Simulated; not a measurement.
Run report: PtSe2, geometry relaxation

System: PtSe2 (3 atoms in the cell).
Method: DFT PBE+D3(BJ), scalar-relativistic, plane waves, PAW, no spin polarisation.

The structure derives from an entry of the Crystallography Open Database. Figures and captions count atoms from 1; the log counts them from 0 in places.

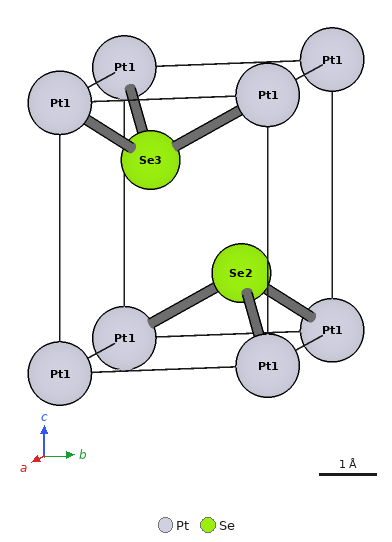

The input geometry (ball-and-stick view of the cell of the calculation, seen slightly off an axis; atoms are numbered from 1 in the order of the input). Near neighbours in the crystal (not all of them lie inside the picture): Pt has 6 Se at 2.53 Å; Se has 3 Pt at 2.53 Å.

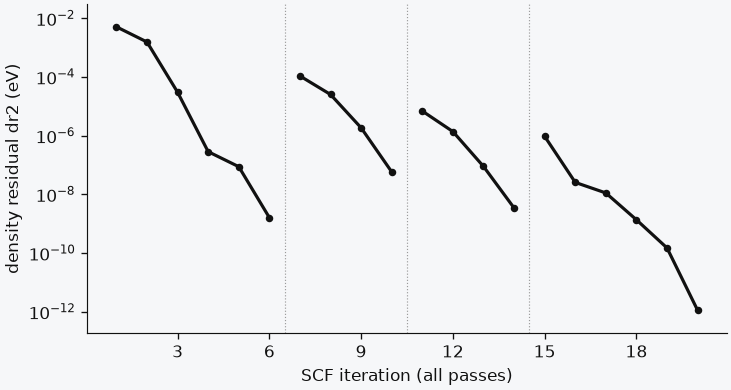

Convergence of the self-consistent field: density residual dr2 against the SCF iteration. The dotted lines part the SCF passes of the relaxation: geometry steps, rejected trials and re-solves on a re-selected basis. The passes take 6, 4, 4 and 6 iterations.

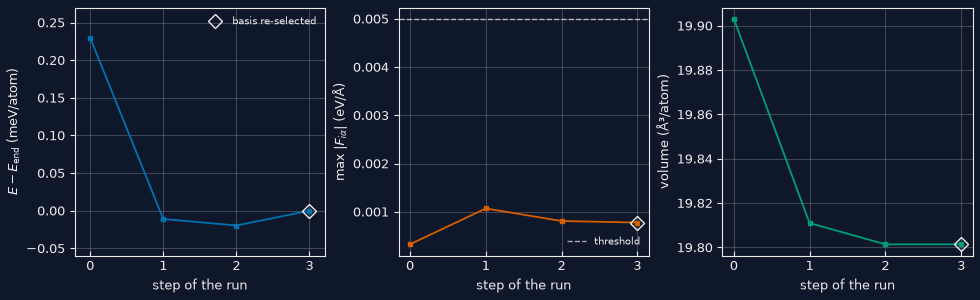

Progress of the relaxation, step by step (the first geometry is step 0 here and step 1 in the log).

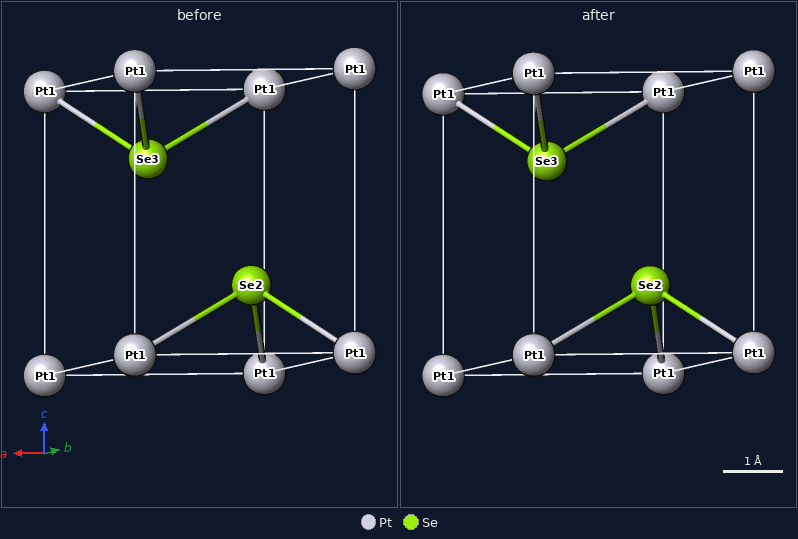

Before (left) and after (right) the relaxation, at one scale (ball-and-stick view of the cell of the calculation, seen at an oblique angle). The largest moves relative to the cell, 0.005 Å, are those of Se2 and Se3. Pt stays in place. The volume changes by −0.5 %, with a = b 3.764 → 3.772 Å (+0.2 %), c 4.865 → 4.822 Å (−0.9 %). The space group stays P-3m1 (No. 164). Over 2 geometry steps the energy falls by 0.2 meV per atom. Largest force component: 0.00032 eV/Å at the start, 0.00078 eV/Å at the end. The pressure goes from −0.07 to −0.02 GPa. A last SCF at the same geometry on a re-selected plane-wave basis shifts the energy by +0.0 meV per atom. (Atoms are counted from 1 in the order of the input.)

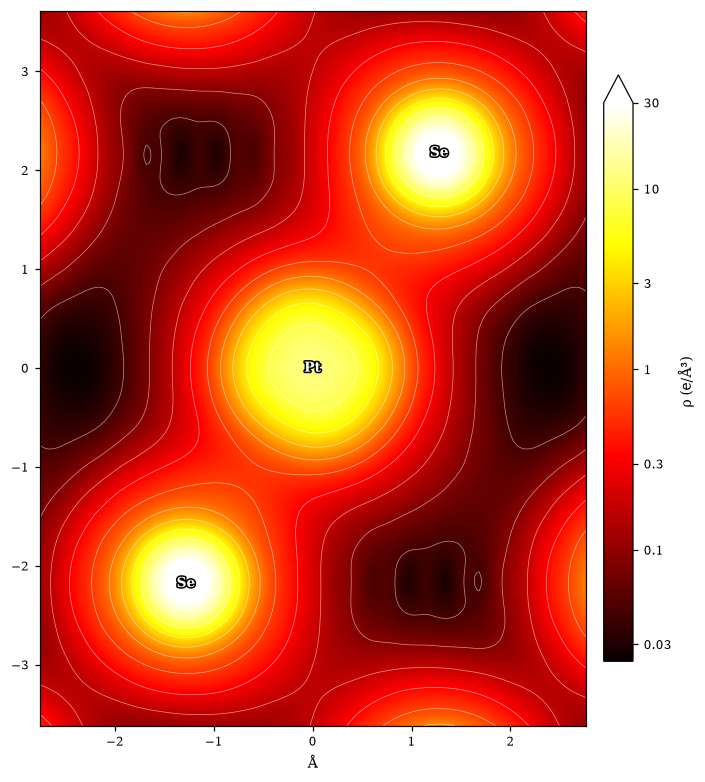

Valence pseudo-density on the (110) plane of the conventional cell. The section cuts through Pt and Se sites. Pt–Se (2.53 Å): the density is about 0.56 e/Å³ at the midpoint. Away from the nuclei the density in this plane falls to 0.02 e/Å³ at its lowest. The fields are those of the smooth PAW valence density.

The input and output of the run follow.

Input:
```yaml
crystal:
  lattice:
    - [3.7644458071, 0.0, 0.0]
    - [-1.8822229036, 3.2601057001, 0.0]
    - [0.0, 0.0, 4.8652988441]
  atoms:
    - { symbol: Pt, position: [0.0, 0.0, 0.0] }
    - { symbol: Se, position: [0.3333333333, 0.6666666667, 0.2644373451] }
    - { symbol: Se, position: [0.6666666667, 0.3333333333, 0.7355626549] }
basis:
  ecutwfc: 420
kpoints:
  mp_grid: { grid: [12, 12, 10] }
hamiltonian:
  xc: pbe
  dispersion: d3bj
scf:
  occupations: { method: gaussian, width: 0.1 }
output:
  forces: true
  stress: true
  eigenvalues: true
  write_density: true
  write_potential: true
  elf: true
  volumetric_format: npy
relax:
  adjacent_minimum: "off"
  f_tol: 0.005
  max_steps: 80
  cell: { stress_tol: 0.05 }
```

Launch command:
```bash
dft run input.yaml --threads 1 --pin off --max-ram 3072MiB --backend cpu --events-out ev --progress --plain --runs-dir out
```

What the program printed:
```
Engine: dft, x86_64-unknown-linux-gnu
Pseudopotentials: kind: paw
Pseudopotential: Pt, paw, valence charge 18, recommended cutoff 420 eV (normal), Pt.paw
Pseudopotential: Se, paw, valence charge 16, recommended cutoff 420 eV (normal), Se.paw
Functional definition: PBE
  parameter kappa = 0.804
  parameter beta = 0.06672455060314922
  exchange = pbe_x(kappa = kappa, mu = beta*pi^2/3)
  correlation = pbe_c(beta = beta)
Crystal: 3 atoms, lattice volume = 59.709 Å³
Basis set: ecut = 420 eV, 1169 PW (Γ), exchange–correlation on 54×54×72 points (8 copies of the dense FFT grid, shifted against one another)
Bands: 30, of which v1, the nominal top of the filled ones, is band 25 counted from 1 (24 counted from 0)
Symmetry: 12 space group operations
Space group: P-3m1 (ITA 164), of the structure as read, at distance tolerance 3.9e-5 Å
k-points: 162 of 1440
Non-local potential: Pt, projectors of the file, l = 0: 3, l = 1: 2, l = 2: 2, l = 3: 1
Non-local potential: Se, projectors of the file, l = 0: 2, l = 1: 2, l = 2: 3, l = 3: 1
PAW form: soft (Blöchl's): semilocal exchange-correlation on the pseudo side does not see the compensation charge
PAW one-centre angular grid: Pt, 590 points (default); XC on 64 Gauss nodes
PAW one-centre angular grid: Se, 590 points (default); XC on 64 Gauss nodes
Initial density: superposition of atomic densities (neutral atoms: chi_scale 0, normalization atom), corrected by the library's trained network
Initial wavefunctions: pseudopotential atomic-orbital guess
Functional: x = pbe(κ = 0.804, μ = 0.2195149727645171), c = pbe(β = 0.06672455060314922)
SCF iter   1: F=—  HF=-23463.732800 eV  |F-HF|=—  |Δ(HF+E_count)|=         —  Δρ=3.09e-3  dr2=5.07e-3  ethr=1.77e-3  ⟨swp⟩=5.3  Hψ=18548  notcnv=0
preconditioner: auto → LDOS  [metal: Δε(μ)=0.033 eV  Ē_g=10.054 eV  σ=0.100 eV  W_gap=0.18  n_scr=22 (ndim 8)  ℏωp=22.5 eV  f_vac=0.023  D(μ)=0.77/eV (n_scr^D=2)  β→1.0]
SCF iter   2: F=—  HF=-23463.734463 eV  |F-HF|=—  |Δ(HF+E_count)|=   1.66e-3  Δρ=1.33e-3  dr2=1.54e-3  ethr=1.01e-5  ⟨swp⟩=2.0  Hψ=7913  notcnv=0
SCF iter   3: F=—  HF=-23463.734207 eV  |F-HF|=—  |Δ(HF+E_count)|=   2.57e-4  Δρ=2.37e-4  dr2=2.99e-5  ethr=3.08e-6  ⟨swp⟩=2.0  Hψ=5987  notcnv=0
SCF iter   4: F=—  HF=-23463.734196 eV  |F-HF|=—  |Δ(HF+E_count)|=   1.09e-5  Δρ=2.83e-5  dr2=2.81e-7  ethr=5.98e-8  ⟨swp⟩=2.0  Hψ=8613  notcnv=0
iter 5 did not close the SCF: its close was put off for the readings that it lacked (scf_convergence_deferred on its scf_iter line)
SCF iter   5: F=-23463.734196 eV  HF=-23463.734196 eV  |F-HF|=6.27e-8  |Δ(HF+E_count)|=   4.09e-7  Δρ=8.27e-6  dr2=8.66e-8  ethr=5.62e-10  ⟨swp⟩=2.7  Hψ=8808  notcnv=0
SCF iter   6: F=-23463.734196 eV  HF=-23463.734196 eV  |F-HF|=2.32e-9  |Δ(HF+E_count)|=   1.49e-8  Δρ=2.15e-6  dr2=1.59e-9  ethr=1.73e-10  ⟨swp⟩=7.9  Hψ=31813  notcnv=0
SCF 1 converged in 6 iterations: F = -23463.734196 eV  dr2 = 1.59e-9
  greatest PAW one-centre occupation: 1.000 electrons in one spin orbital (limit 2), on the Pt atom at site 0 (counted from 0), in its partial waves of l = 0
relax step   1: F+E_penalty+E_count = -23463.73419640 eV  Δ(F+E_penalty+E_count) = +0.000e0 eV  max|allowed force component| = 3.250e-4 eV/Å  Δτ_max = 0.0000 Å  P = -0.070 GPa  Ω = 59.709 Å³  (6 SCF iters, dr2 threshold 1.00e-7 eV, accepted)
Crystal: 3 atoms, lattice volume = 59.433 Å³
Initial density: handed on by an earlier stage of this run
Initial wavefunctions: those handed on with the density
iter 1 solved again at ethr=3.84e-7 eV; its pass at ethr=3.10e-3 eV (dr2=1.92e-4 eV) is discarded
SCF iter   1: F=—  HF=-23463.734939 eV  |F-HF|=—  |Δ(HF+E_count)|=         —  Δρ=6.22e-4  dr2=1.07e-4  ethr=3.84e-7  ⟨swp⟩=3.0  Hψ=24239  notcnv=0
preconditioner: auto → LDOS  [metal: Δε(μ)=0.030 eV  Ē_g=10.067 eV  σ=0.100 eV  W_gap=0.16  n_scr=22 (ndim 8)  ℏωp=22.6 eV  f_vac=0.022  D(μ)=0.81/eV (n_scr^D=2)  β→1.0]
SCF iter   2: F=—  HF=-23463.734925 eV  |F-HF|=—  |Δ(HF+E_count)|=   1.36e-5  Δρ=1.75e-4  dr2=2.50e-5  ethr=2.14e-7  ⟨swp⟩=3.0  Hψ=8428  notcnv=0
SCF iter   3: F=—  HF=-23463.734920 eV  |F-HF|=—  |Δ(HF+E_count)|=   5.43e-6  Δρ=4.13e-5  dr2=1.83e-6  ethr=5.00e-8  ⟨swp⟩=3.0  Hψ=8353  notcnv=0
SCF iter   4: F=-23463.734919 eV  HF=-23463.734919 eV  |F-HF|=3.31e-8  |Δ(HF+E_count)|=   3.59e-7  Δρ=9.01e-6  dr2=5.75e-8  ethr=6.00e-10  ⟨swp⟩=9.9  Hψ=41525  notcnv=0
SCF 2 converged in 4 iterations: F = -23463.734919 eV  dr2 = 5.75e-8
  Residual-converged pass: ⟨swp⟩=1.0  Hψ=5511  notcnv=0  max |occ|·‖R‖ = 7.1e-9 eV (tolerance 1.0e-8 eV)  dr2=5.75e-8  dr2_onsite=3.53e-9  max |Δocc| = 4.8e-13
relax step   2: F+E_penalty+E_count = -23463.73491913 eV  Δ(F+E_penalty+E_count) = -7.227e-4 eV  max|allowed force component| = 1.068e-3 eV/Å  Δτ_max = 0.0048 Å  P = +0.011 GPa  Ω = 59.433 Å³  energy of the carried Pulay correction = +5.215e-5 eV  (4 SCF iters, dr2 threshold 3.00e-7 eV, accepted)
Crystal: 3 atoms, lattice volume = 59.404 Å³
iter 1 solved again at ethr=2.02e-8 eV; its pass at ethr=3.10e-3 eV (dr2=1.01e-5 eV) is discarded
SCF iter   1: F=—  HF=-23463.734957 eV  |F-HF|=—  |Δ(HF+E_count)|=         —  Δρ=1.47e-4  dr2=6.82e-6  ethr=2.02e-8  ⟨swp⟩=3.0  Hψ=23654  notcnv=0
preconditioner: auto → LDOS  [metal: Δε(μ)=0.029 eV  Ē_g=10.068 eV  σ=0.100 eV  W_gap=0.16  n_scr=22 (ndim 8)  ℏωp=22.6 eV  f_vac=0.022  D(μ)=0.81/eV (n_scr^D=2)  β→1.0]
SCF iter   2: F=—  HF=-23463.734945 eV  |F-HF|=—  |Δ(HF+E_count)|=   1.22e-5  Δρ=4.19e-5  dr2=1.36e-6  ethr=1.36e-8  ⟨swp⟩=2.0  Hψ=6625  notcnv=0
SCF iter   3: F=—  HF=-23463.734945 eV  |F-HF|=—  |Δ(HF+E_count)|=   3.45e-7  Δρ=1.12e-5  dr2=8.83e-8  ethr=2.72e-9  ⟨swp⟩=2.0  Hψ=8740  notcnv=0
SCF iter   4: F=-23463.734945 eV  HF=-23463.734945 eV  |F-HF|=1.63e-9  |Δ(HF+E_count)|=   2.72e-8  Δρ=2.36e-6  dr2=3.39e-9  ethr=1.43e-11  ⟨swp⟩=5.5  Hψ=30157  notcnv=0
SCF 3 converged in 4 iterations: F = -23463.734945 eV  dr2 = 3.39e-9
relax step   3: F+E_penalty+E_count = -23463.73494482 eV  Δ(F+E_penalty+E_count) = -2.569e-5 eV  max|allowed force component| = 8.080e-4 eV/Å  Δτ_max = 0.0006 Å  P = -0.021 GPa  Ω = 59.404 Å³  energy of the carried Pulay correction = +5.701e-5 eV  (4 SCF iters, dr2 threshold 7.16e-9 eV, accepted)
Initial wavefunctions: pseudopotential atomic-orbital guess (no wavefunctions were taken with the density)
iter 1 solved again at ethr=8.80e-8 eV; its pass at ethr=3.10e-3 eV (dr2=4.40e-5 eV) is discarded
SCF iter   1: F=—  HF=-23463.734418 eV  |F-HF|=—  |Δ(HF+E_count)|=         —  Δρ=2.73e-4  dr2=9.36e-7  ethr=8.80e-8  ⟨swp⟩=3.0  Hψ=30191  notcnv=0
preconditioner: auto → LDOS  [metal: Δε(μ)=0.028 eV  Ē_g=10.068 eV  σ=0.100 eV  W_gap=0.16  n_scr=22 (ndim 8)  ℏωp=22.6 eV  f_vac=0.022  D(μ)=0.81/eV (n_scr^D=2)  β→1.0]
SCF iter   2: F=—  HF=-23463.734886 eV  |F-HF|=—  |Δ(HF+E_count)|=   4.68e-4  Δρ=4.64e-6  dr2=2.52e-8  ethr=1.87e-9  ⟨swp⟩=2.0  Hψ=6575  notcnv=0
SCF iter   3: F=—  HF=-23463.734886 eV  |F-HF|=—  |Δ(HF+E_count)|=   2.73e-9  Δρ=3.23e-6  dr2=1.10e-8  ethr=5.05e-11  ⟨swp⟩=2.0  Hψ=8831  notcnv=0
SCF iter   4: F=—  HF=-23463.734886 eV  |F-HF|=—  |Δ(HF+E_count)|=   4.91e-9  Δρ=1.26e-6  dr2=1.34e-9  ethr=2.21e-11  ⟨swp⟩=2.0  Hψ=8257  notcnv=0
SCF iter   5: F=—  HF=-23463.734886 eV  |F-HF|=—  |Δ(HF+E_count)|=  5.02e-10  Δρ=3.33e-7  dr2=1.47e-10  ethr=2.67e-12  ⟨swp⟩=2.0  Hψ=8265  notcnv=0
SCF iter   6: F=-23463.734886 eV  HF=-23463.734886 eV  |F-HF|=0.00e0  |Δ(HF+E_count)|=  5.09e-11  Δρ=4.17e-8  dr2=1.10e-12  ethr=1.00e-12  ⟨swp⟩=6.0  Hψ=22297  notcnv=0
SCF 4 converged in 6 iterations: F = -23463.734886 eV  dr2 = 1.10e-12
relax step   4: F+E_penalty+E_count = -23463.73488604 eV  Δ(F+E_penalty+E_count) = +5.878e-5 eV  max|allowed force component| = 7.756e-4 eV/Å  Δτ_max = 0.0000 Å  P = -0.021 GPa  Ω = 59.404 Å³  stress off target by 2.87e-2 GPa  SCF on the basis re-selected at this cell (its energy is not comparable with the rows above)  (6 SCF iters)
basis re-selected at this cell: Δ(F+E_penalty+E_count) = +5.878e-5 eV, ΔP = +0.000 GPa vs the last step (what re-selecting the basis moved, of the pressure what is left beyond the Pulay correction that the steps carried, after the strain that the cell walked since its last selection, with what the two solves' SCF thresholds leave and, on support functions, any second-order correction that the steps lacked; it is no measure of the basis error at this ecutwfc). This SCF's stress stands 2.87e-2 GPa from its target on what of the cell is left free (relax.cell.stress_tol is 5.00e-2 GPa) and its largest allowed force component is 7.76e-4 eV/Å (relax.f_tol is 5.00e-3 eV/Å): within both
SCF converged after 6 iterations
Free energy (F): -23463.734886 eV
Harris-Foulkes:  -23463.734886 eV  (|F-HF|=0.00e0)
Internal energy: -23463.730829 eV  (E = F + TS)
E sigma→0 (E₀):  -23463.732858 eV
Entropy (-TS):   -0.004057 eV (-1.352 meV/atom)
Fermi energy:    13.654279 eV
--- Per-component energies (eV) ---
  E_band       = -936.585716
  E_kinetic    = 874.614343
  E_local      = -6472.375276  (includes V_loc(G=0)·N_el)
  E_nonlocal   = -989.922309
  E_hartree    = 3002.514748
  E_xc         = -470.719373
  E_vxc        = -500.006087  (∫ρ·V_xc dr)
  E_paw        = -13278.233922  (= ΣΔE_a)
  E_vpaw       = 146.075165  (= ΣTr[D̂ρ^β])
  E_aug_tail   = -0.001005  (compensation charges beyond the density's cutoff)
  E_ewald      = -6128.137500
  E_disp       = -1.470534  (pairwise vdW)
  E_smearing   = -0.004057  (= −TS)
  E_closure    = 0.000000  (closes the sum)
  Σ components = -23463.734886   (vs F -23463.734886, Δ=0.00e0)
--- Forces (eV/Å), atoms counted from 1 ---
  atom   1  Pt     0.00000000     0.00000000     0.00000000
  atom   2  Se    -0.00000000     0.00000000     0.00077555
  atom   3  Se     0.00000000    -0.00000000    -0.00077555
  max |Σ_I F_I| component: 1.16e-18 eV/Å
--- Stress (GPa, compression-positive) ---
       -0.028701      -0.000000      -0.000000
       -0.000000      -0.028701       0.000000
       -0.000000      -0.000000      -0.004694
  P = ⅓ Tr σ = -0.0207 GPa (-0.207 kbar)
--- Band table (eV; the first three rows and the last of 162) ---
  k-point 0: bands = ["-85.6866", "-39.9340", "-39.9340", "-39.8431", "-34.8948", "-34.8948", "-34.8922", "-34.8922", "-34.8865", "-34.8865", "-34.8811", "-34.8811", "-34.8802", "-34.8795", "-2.0172", "1.0835", "6.5347", "7.4262", "7.4262", "9.8650", "9.8650", "11.1816", "12.6446", "12.6446", "14.4322", "14.7228", "14.7228", "17.0163", "17.7646", "20.9462"]
  k-point 1: bands = ["-85.6866", "-39.9340", "-39.9340", "-39.8431", "-34.8947", "-34.8947", "-34.8922", "-34.8922", "-34.8864", "-34.8864", "-34.8812", "-34.8812", "-34.8803", "-34.8794", "-1.9683", "0.9547", "6.7040", "7.4356", "7.4356", "9.8588", "9.8588", "11.1761", "12.5576", "12.5576", "14.1208", "14.8498", "14.8498", "17.1165", "18.0709", "20.9045"]
  k-point 2: bands = ["-85.6866", "-39.9340", "-39.9340", "-39.8431", "-34.8945", "-34.8945", "-34.8924", "-34.8924", "-34.8861", "-34.8861", "-34.8817", "-34.8817", "-34.8803", "-34.8794", "-1.8236", "0.6186", "7.1558", "7.4606", "7.4606", "9.8435", "9.8435", "11.1526", "12.3577", "12.3577", "13.4265", "15.1640", "15.1640", "17.4272", "18.7259", "20.7759"]
  k-point 161: bands = ["-85.6865", "-39.9400", "-39.9400", "-39.8425", "-34.8934", "-34.8934", "-34.8931", "-34.8930", "-34.8850", "-34.8843", "-34.8843", "-34.8837", "-34.8791", "-34.8791", "0.0681", "0.0681", "7.2384", "7.2384", "7.7039", "9.2251", "9.3706", "9.3706", "10.2093", "11.1759", "11.1759", "15.9911", "15.9911", "20.2424", "21.2654", "21.2955"]
--- Relaxed structure (3 steps of the walk, 3 accepted, 1 SCFs on fresh bases) ---
  F+E_penalty+E_count = -23463.73488604 eV   max|allowed force component| = 7.756e-4 eV/Å   (the final SCF, on the basis selected at the relaxed cell)
  cell:  # Å, volume = 59.4042 Å³
    - [3.7717024392886596, 2.8923234679195808e-11, -1.6908931217762768e-18]
    - [-1.885851219669378, 3.2663901279252516, 9.14816723583937e-33]
    - [-2.185368251375922e-18, -1.2617229482326838e-18, 4.821826353818809]
  atoms:
    - { symbol: Pt, position: [-1.415926890586375e-34, -1.6061203279727115e-34, -2.4740642945329466e-36] }
    - { symbol: Se, position: [0.33333333333333337, 0.6666666666666667, 0.2655437476371038] }
    - { symbol: Se, position: [0.6666666666666665, 0.33333333333333337, 0.7344562523628962] }
```

Trajectory as extended XYZ (Å, eV, eV/Å), 4 frames, from step=1 to step=4:
```
3
Lattice="3.7644 0.0000 0.0000 -1.8822 3.2601 0.0000 0.0000 0.0000 4.8653" Properties=species:S:1:pos:R:3:forces:R:3 step=1 energy=-23463.73420 pressure_GPa=-0.07
Pt    0.0000    0.0000    0.0000    0.0000   0.0000   0.0000
Se    0.0000    2.1734    1.2866    0.0000   0.0000  -0.0003
Se    1.8822    1.0867    3.5787    0.0000   0.0000   0.0003
3
Lattice="3.7697 0.0000 0.0000 -1.8848 3.2646 0.0000 0.0000 0.0000 4.8293" Properties=species:S:1:pos:R:3:forces:R:3 step=2 energy=-23463.73492 pressure_GPa=0.01
Pt    0.0000    0.0000    0.0000    0.0000   0.0000   0.0000
Se    0.0000    2.1764    1.2818    0.0000   0.0000   0.0011
Se    1.8848    1.0882    3.5476    0.0000   0.0000  -0.0011
3
Lattice="3.7717 0.0000 0.0000 -1.8859 3.2664 0.0000 0.0000 0.0000 4.8218" Properties=species:S:1:pos:R:3:forces:R:3 step=3 energy=-23463.73495 pressure_GPa=-0.02
Pt    0.0000    0.0000    0.0000    0.0000   0.0000   0.0000
Se    0.0000    2.1776    1.2804    0.0000   0.0000   0.0008
Se    1.8859    1.0888    3.5414    0.0000   0.0000  -0.0008
3
Lattice="3.7717 0.0000 0.0000 -1.8859 3.2664 0.0000 0.0000 0.0000 4.8218" Properties=species:S:1:pos:R:3:forces:R:3 step=4 energy=-23463.73489 pressure_GPa=-0.02
Pt    0.0000    0.0000    0.0000    0.0000   0.0000   0.0000
Se    0.0000    2.1776    1.2804    0.0000   0.0000   0.0008
Se    1.8859    1.0888    3.5414    0.0000   0.0000  -0.0008
```

Results in brief:

| quantity | value |
| --- | --- |
| outcome | converged |
| space group (tolerance 0.01 Å) | P-3m1 (164) |
| electrons treated | 50 |
| free energy | −23463.7349 eV |
| Fermi energy | 13.654 eV |
| gap on the k-point mesh | none (metallic) |
| pressure | −0.02 GPa |
| final volume | 59.40 Å³ |
| largest force (length of the vector) at the end | 0.001 eV/Å |
| final cell | a = 3.772 Å, b = 3.772 Å, c = 4.822 Å, α = 90.00°, β = 90.00°, γ = 120.00° |
| hardware | 1 thread of AMD EPYC (Zen 5), 64 GiB of memory available, shared host |
| wall time | 22 s |
| peak memory | 0.58 GiB |

Notes:

Spin–orbit coupling is left out, which matters for Pt.
